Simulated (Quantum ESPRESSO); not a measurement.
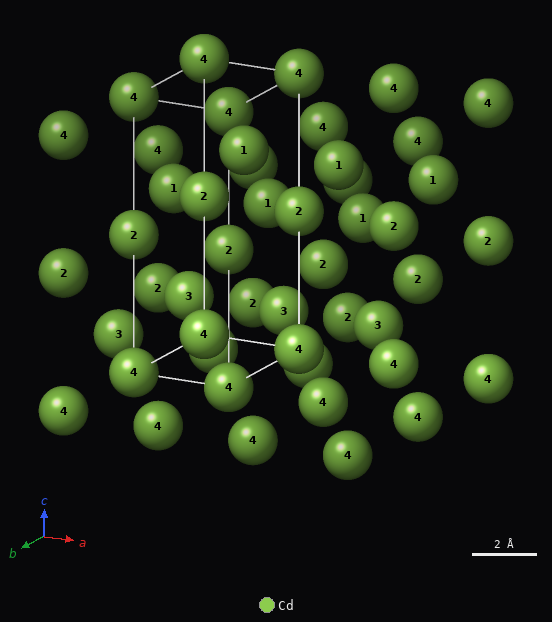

The input geometry (spheres-only view of the cell of the calculation, repeated 3 × 2 × 1, seen at an oblique angle; atoms are numbered from 1 in the order of the input). An atom can appear more than once, as a periodic image.

Run report: Cd, band-structure run (part 1 of 2)

System: Cd (P6₃/mmc, 4 atoms in the cell).
Method: Kohn-Sham DFT of a periodic cell, PBEsol, GBRV 1.5 PBEsol, no spin polarisation (Quantum ESPRESSO 7.5).

The structure derives from a Materials Project entry.

## Input file
```
&CONTROL
  calculation = 'scf'
  prefix = 'pwscf'
  outdir = './tmp'
  pseudo_dir = './pseudo'
  tprnfor = .true.
  tstress = .true.
  disk_io = 'low'
/
&SYSTEM
  ibrav = 0
  celldm(1) = 8
  nat = 4
  ntyp = 1
  ecutwfc = 45
  ecutrho = 360
  nbnd = 33
  occupations = 'smearing'
  smearing = 'fd'
  degauss = 0.00367493
/
&ELECTRONS
  conv_thr = 8d-10
  electron_maxstep = 120
  mixing_beta = 0.5
/
ATOMIC_SPECIES
Cd   112.4140 cd_pbesol_v1.uspp.F.UPF
CELL_PARAMETERS alat
  0.7306313399537   0.0000000000000   0.0000000000000
 -0.3653156699768   0.6327453011981   0.0000000000000
  0.0000000000000   0.0000000000000   2.4639045165514
ATOMIC_POSITIONS crystal
Cd     0.6666666667    0.3333333333    0.7500000000
Cd     0.0000000000    0.0000000000    0.5000000000
Cd     0.3333333333    0.6666666667    0.2500000000
Cd     0.0000000000    0.0000000000    0.0000000000
K_POINTS automatic
10 10 3 0 0 0
```

## File bands.in
```
&CONTROL
  calculation = 'bands'
  prefix = 'pwscf'
  outdir = './tmp'
  pseudo_dir = './pseudo'
  disk_io = 'low'
  verbosity = 'high'
/
&SYSTEM
  ibrav = 0
  celldm(1) = 8
  nat = 4
  ntyp = 1
  ecutwfc = 45
  ecutrho = 360
  nbnd = 33
  occupations = 'smearing'
  smearing = 'fd'
  degauss = 0.00367493
/
&ELECTRONS
  conv_thr = 1d-08
  electron_maxstep = 120
  mixing_beta = 0.5
  diago_full_acc = .true.
  startingwfc = 'random'
/
ATOMIC_SPECIES
Cd   112.4140 cd_pbesol_v1.uspp.F.UPF
CELL_PARAMETERS alat
  0.7306313399537   0.0000000000000   0.0000000000000
 -0.3653156699768   0.6327453011981   0.0000000000000
  0.0000000000000   0.0000000000000   2.4639045165514
ATOMIC_POSITIONS crystal
Cd     0.6666666667    0.3333333333    0.7500000000
Cd     0.0000000000    0.0000000000    0.5000000000
Cd     0.3333333333    0.6666666667    0.2500000000
Cd     0.0000000000    0.0000000000    0.0000000000
K_POINTS crystal
60
 0.0000000000  0.0000000000  0.0000000000 1
 0.0555555556  0.0000000000  0.0000000000 1
 0.1111111111  0.0000000000  0.0000000000 1
 0.1666666667  0.0000000000  0.0000000000 1
 0.2222222222  0.0000000000  0.0000000000 1
 0.2777777778  0.0000000000  0.0000000000 1
 0.3333333333  0.0000000000  0.0000000000 1
 0.3888888889  0.0000000000  0.0000000000 1
 0.4444444444  0.0000000000  0.0000000000 1
 0.5000000000  0.0000000000  0.0000000000 1
 0.4666666667  0.0666666667  0.0000000000 1
 0.4333333333  0.1333333333  0.0000000000 1
 0.4000000000  0.2000000000  0.0000000000 1
 0.3666666667  0.2666666667  0.0000000000 1
 0.3333333333  0.3333333333  0.0000000000 1
 0.3000000000  0.3000000000  0.0000000000 1
 0.2666666667  0.2666666667  0.0000000000 1
 0.2333333333  0.2333333333  0.0000000000 1
 0.2000000000  0.2000000000  0.0000000000 1
 0.1666666667  0.1666666667  0.0000000000 1
 0.1333333333  0.1333333333  0.0000000000 1
 0.1000000000  0.1000000000  0.0000000000 1
 0.0666666667  0.0666666667  0.0000000000 1
 0.0333333333  0.0333333333  0.0000000000 1
 0.0000000000  0.0000000000  0.0000000000 1
 0.0000000000  0.0000000000  0.2500000000 1
 0.0000000000  0.0000000000  0.5000000000 1
 0.0555555556  0.0000000000  0.5000000000 1
 0.1111111111  0.0000000000  0.5000000000 1
 0.1666666667  0.0000000000  0.5000000000 1
 0.2222222222  0.0000000000  0.5000000000 1
 0.2777777778  0.0000000000  0.5000000000 1
 0.3333333333  0.0000000000  0.5000000000 1
 0.3888888889  0.0000000000  0.5000000000 1
 0.4444444444  0.0000000000  0.5000000000 1
 0.5000000000  0.0000000000  0.5000000000 1
 0.4666666667  0.0666666667  0.5000000000 1
 0.4333333333  0.1333333333  0.5000000000 1
 0.4000000000  0.2000000000  0.5000000000 1
 0.3666666667  0.2666666667  0.5000000000 1
 0.3333333333  0.3333333333  0.5000000000 1
 0.3076923077  0.3076923077  0.5000000000 1
 0.2820512821  0.2820512821  0.5000000000 1
 0.2564102564  0.2564102564  0.5000000000 1
 0.2307692308  0.2307692308  0.5000000000 1
 0.2051282051  0.2051282051  0.5000000000 1
 0.1794871795  0.1794871795  0.5000000000 1
 0.1538461538  0.1538461538  0.5000000000 1
 0.1282051282  0.1282051282  0.5000000000 1
 0.1025641026  0.1025641026  0.5000000000 1
 0.0769230769  0.0769230769  0.5000000000 1
 0.0512820513  0.0512820513  0.5000000000 1
 0.0256410256  0.0256410256  0.5000000000 1
 0.0000000000  0.0000000000  0.5000000000 1
 0.5000000000  0.0000000000  0.5000000000 1
 0.5000000000  0.0000000000  0.2500000000 1
 0.5000000000  0.0000000000  0.0000000000 1
 0.3333333333  0.3333333333  0.0000000000 1
 0.3333333333  0.3333333333  0.2500000000 1
 0.3333333333  0.3333333333  0.5000000000 1
```

Launch command:
```bash
OMP_NUM_THREADS=1 mpirun -n 2 pw.x -nk 2 -in pw.in > pw.out
OMP_NUM_THREADS=1 mpirun -n 2 pw.x -nk 2 -in bands.in > bands.out
```

## Log
```
This program is part of the open-source Quantum ESPRESSO suite
     for quantum simulation of materials; please cite
         "P. Giannozzi et al., J. Phys.:Condens. Matter 21 395502 (2009);
         "P. Giannozzi et al., J. Phys.:Condens. Matter 29 465901 (2017);
         "P. Giannozzi et al., J. Chem. Phys. 152 154105 (2020);
          URL
     in publications or presentations arising from this work. More details at

     Message from routine setup:
     using ibrav=0 with symmetry is DISCOURAGED, use correct ibrav instead

     K-points division:     npool     =       2
     Subspace diagonalization in iterative solution of the eigenvalue problem:
     a serial algorithm will be used

     G-vector sticks info
     --------------------
     sticks:   dense  smooth     PW     G-vecs:    dense   smooth      PW
     Sum         847     421    121                67337    23821    3911

     Using Slab Decomposition

     bravais-lattice index     =            0
     lattice parameter (alat)  =       8.0000  a.u.
     unit-cell volume          =     583.2048 (a.u.)^3
     number of atoms/cell      =            4
     number of atomic types    =            1
     number of electrons       =        48.00
     number of Kohn-Sham states=           33
     kinetic-energy cutoff     =      45.0000  Ry
     charge density cutoff     =     360.0000  Ry
     scf convergence threshold =      8.0E-10
     mixing beta               =       0.5000
     number of iterations used =            8  plain     mixing
     Exchange-correlation= SLA  PW   PSX  PSC
                           (   1   4  10   8   0   0   0)

     celldm(1)=   8.000000  celldm(2)=   0.000000  celldm(3)=   0.000000
     celldm(4)=   0.000000  celldm(5)=   0.000000  celldm(6)=   0.000000

     crystal axes: (cart. coord. in units of alat)
               a(1) = (   0.730631   0.000000   0.000000 )
               a(2) = (  -0.365316   0.632745   0.000000 )
               a(3) = (   0.000000   0.000000   2.463905 )

     reciprocal axes: (cart. coord. in units 2 pi/alat)
               b(1) = (  1.368679  0.790207 -0.000000 )
               b(2) = (  0.000000  1.580415  0.000000 )
               b(3) = (  0.000000 -0.000000  0.405860 )

     PseudoPot. # 1 for Cd read from file:
     cd_pbesol_v1.uspp.F.UPF
     Pseudo is Ultrasoft + core correction, Zval = 12.0
     Generated by new atomic code, or converted to UPF format
     Using radial grid of  889 points,  6 beta functions with:
                l(1) =   0
                l(2) =   0
                l(3) =   1
                l(4) =   1
                l(5) =   2
                l(6) =   2
     Q(r) pseudized with  6 coefficients,  rinner =    1.000   1.000   1.000
                                                       1.000   1.000

     atomic species   valence    mass     pseudopotential
     Cd               12.00   112.41400     Cd( 1.00)

     24 Sym. Ops., with inversion, found (12 have fractional translation)

   Cartesian axes

     site n.     atom                  positions (alat units)
         1        Cd     tau(   1) = (   0.3653157   0.2109151   1.8479284  )
         2        Cd     tau(   2) = (   0.0000000   0.0000000   1.2319523  )
         3        Cd     tau(   3) = (  -0.0000000   0.4218302   0.6159761  )
         4        Cd     tau(   4) = (   0.0000000   0.0000000   0.0000000  )

     number of k points=    28  Fermi-Dirac smearing, width (Ry)=  0.0037
                       cart. coord. in units 2pi/alat
        k(    1) = (   0.0000000   0.0000000   0.0000000), wk =   0.0066667
        k(    2) = (   0.0000000   0.0000000   0.1352866), wk =   0.0133333
        k(    3) = (   0.0000000   0.1580415   0.0000000), wk =   0.0400000
        k(    4) = (   0.0000000   0.1580415   0.1352866), wk =   0.0800000
        k(    5) = (   0.0000000   0.3160829   0.0000000), wk =   0.0400000
        k(    6) = (   0.0000000   0.3160829   0.1352866), wk =   0.0800000
        k(    7) = (   0.0000000   0.4741244   0.0000000), wk =   0.0400000
        k(    8) = (   0.0000000   0.4741244   0.1352866), wk =   0.0800000
        k(    9) = (   0.0000000   0.6321659   0.0000000), wk =   0.0400000
        k(   10) = (   0.0000000   0.6321659   0.1352866), wk =   0.0800000
        k(   11) = (   0.0000000  -0.7902074   0.0000000), wk =   0.0200000
        k(   12) = (   0.0000000  -0.7902074   0.1352866), wk =   0.0400000
        k(   13) = (   0.1368679   0.2370622   0.0000000), wk =   0.0400000
        k(   14) = (   0.1368679   0.2370622   0.1352866), wk =   0.0800000
        k(   15) = (   0.1368679   0.3951037   0.0000000), wk =   0.0800000
        k(   16) = (   0.1368679   0.3951037   0.1352866), wk =   0.1600000
        k(   17) = (   0.1368679   0.5531452   0.0000000), wk =   0.0800000
        k(   18) = (   0.1368679   0.5531452   0.1352866), wk =   0.1600000
        k(   19) = (   0.1368679   0.7111866   0.0000000), wk =   0.0800000
        k(   20) = (   0.1368679   0.7111866   0.1352866), wk =   0.1600000
        k(   21) = (   0.2737359   0.4741244   0.0000000), wk =   0.0400000
        k(   22) = (   0.2737359   0.4741244   0.1352866), wk =   0.0800000
        k(   23) = (   0.2737359   0.6321659   0.0000000), wk =   0.0800000
        k(   24) = (   0.2737359   0.6321659   0.1352866), wk =   0.1600000
        k(   25) = (   0.2737359   0.7902074   0.0000000), wk =   0.0400000
        k(   26) = (   0.2737359   0.7902074   0.1352866), wk =   0.0800000
        k(   27) = (   0.4106038   0.7111866   0.0000000), wk =   0.0400000
        k(   28) = (   0.4106038   0.7111866   0.1352866), wk =   0.0800000

     Dense  grid:    67337 G-vectors     FFT dimensions: (  36,  36, 120)

     Smooth grid:    23821 G-vectors     FFT dimensions: (  25,  25,  90)

     Initial potential from superposition of free atoms

     starting charge      45.9998, renormalised to      48.0000

     negative rho (up, down):  9.011E-02 0.000E+00
     Starting wfcs are   36 randomized atomic wfcs

     Self-consistent Calculation

     iteration #  1     ecut=    45.00 Ry     beta= 0.50
     Davidson diagonalization with overlap
     ethr =  1.00E-02,  avg # of iterations =  3.1

     negative rho (up, down):  8.527E-02 0.000E+00

     total energy              =    -457.74397228 Ry
     estimated scf accuracy    <       0.65587066 Ry

     iteration #  2     ecut=    45.00 Ry     beta= 0.50
     Davidson diagonalization with overlap
     ethr =  1.37E-03,  avg # of iterations =  2.0

     negative rho (up, down):  8.663E-02 0.000E+00

     total energy              =    -457.93463070 Ry
     estimated scf accuracy    <       0.01997528 Ry

     iteration #  3     ecut=    45.00 Ry     beta= 0.50
     Davidson diagonalization with overlap
     ethr =  4.16E-05,  avg # of iterations =  4.6

     negative rho (up, down):  8.771E-02 0.000E+00

     total energy              =    -457.93680974 Ry
     estimated scf accuracy    <       0.00206142 Ry

     iteration #  4     ecut=    45.00 Ry     beta= 0.50
     Davidson diagonalization with overlap
     c_bands:  1 eigenvalues not converged
     ethr =  4.29E-06,  avg # of iterations =  7.4

     negative rho (up, down):  8.777E-02 0.000E+00

     total energy              =    -457.93759938 Ry
     estimated scf accuracy    <       0.00037197 Ry

     iteration #  5     ecut=    45.00 Ry     beta= 0.50
     Davidson diagonalization with overlap
     ethr =  7.75E-07,  avg # of iterations =  3.0

     negative rho (up, down):  8.792E-02 0.000E+00

     total energy              =    -457.93760981 Ry
     estimated scf accuracy    <       0.00005360 Ry

     iteration #  6     ecut=    45.00 Ry     beta= 0.50
     Davidson diagonalization with overlap
     ethr =  1.12E-07,  avg # of iterations =  4.1

     negative rho (up, down):  8.799E-02 0.000E+00

     total energy              =    -457.93763808 Ry
     estimated scf accuracy    <       0.00005436 Ry

     iteration #  7     ecut=    45.00 Ry     beta= 0.50
     Davidson diagonalization with overlap
     ethr =  1.12E-07,  avg # of iterations =  2.0

     negative rho (up, down):  8.800E-02 0.000E+00

     total energy              =    -457.93764767 Ry
     estimated scf accuracy    <       0.00000123 Ry

     iteration #  8     ecut=    45.00 Ry     beta= 0.50
     Davidson diagonalization with overlap
     ethr =  2.57E-09,  avg # of iterations =  5.8

     negative rho (up, down):  8.800E-02 0.000E+00

     total energy              =    -457.93764910 Ry
     estimated scf accuracy    <       0.00000010 Ry

     iteration #  9     ecut=    45.00 Ry     beta= 0.50
     Davidson diagonalization with overlap
     ethr =  2.14E-10,  avg # of iterations =  4.4

     negative rho (up, down):  8.800E-02 0.000E+00

     total energy              =    -457.93764914 Ry
     estimated scf accuracy    <          9.3E-09 Ry

     iteration # 10     ecut=    45.00 Ry     beta= 0.50
     Davidson diagonalization with overlap
     ethr =  1.94E-11,  avg # of iterations =  4.9

     negative rho (up, down):  8.800E-02 0.000E+00

     End of self-consistent calculation

          k = 0.0000 0.0000 0.0000 (  2995 PWs)   bands (ev):

     1.8324   2.0450   2.0809   2.2994   2.3735   2.3735   2.4059   2.4059
     2.4429   2.4429   2.4935   2.4935   2.5415   2.7945   2.7945   2.9311
     2.9311   3.0273   3.0273   3.1914   3.1914   4.2554   4.2757   8.8715
     9.7608  17.1311  17.1325  24.3831  24.3831  24.4014  24.5555  25.1857
    25.1969

          k = 0.0000 0.0000 0.1353 (  2994 PWs)   bands (ev):

     1.8626   1.9455   2.1824   2.2689   2.3879   2.3879   2.4161   2.4161
     2.4330   2.4330   2.4704   2.4704   2.7329   2.8220   2.8220   2.8827
     2.8827   3.0867   3.0867   3.1613   3.1613   3.3097   5.5875   7.2500
    11.6948  14.2875  20.1401  23.0907  24.5258  24.5258  24.7067  24.9207
    24.9208

          k = 0.0000 0.1580 0.0000 (  2965 PWs)   bands (ev):
```

Cost: the PBEsol band structure behind this (4 atoms in its input) took 1.9 min (wall time) on 2 MPI ranks of Arm Neoverse V2. The host was shared with other jobs.
